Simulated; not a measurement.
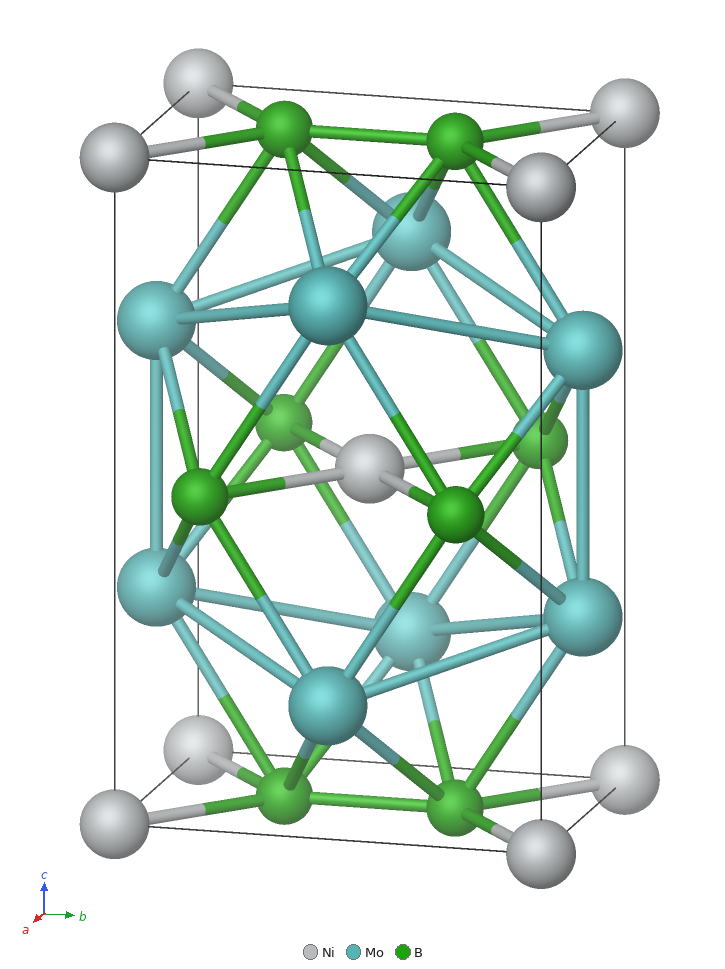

Crystal structure, ball-and-stick style, seen slightly off an axis. The wireframe shows the conventional unit cell.

The lattice constants are a = 3.18 Å, b = 4.55 Å, c = 7.07 Å, α = 90.00°, β = 90.00°, γ = 90.00°.

> Formula?

NiB2Mo2. The cell holds 2 Ni, 4 B, 4 Mo, counting shared atoms by their share.

> What lattice type does the structure have?

Body-centred orthorhombic.

> Which of the 230 space groups is it?

Immm (No. 71), with Ni on 2a, Mo on 4j and B on 4h.

Origin of the cell: a structure as deposited in the Crystallography Open Database. Earlier steps of the study may have refined or changed the cell and positions. A calculation with the program used it as input.

The run behind this (5 atoms in its input) took 11 s of wall time on 2 threads (processor not recorded). The program was a development build.
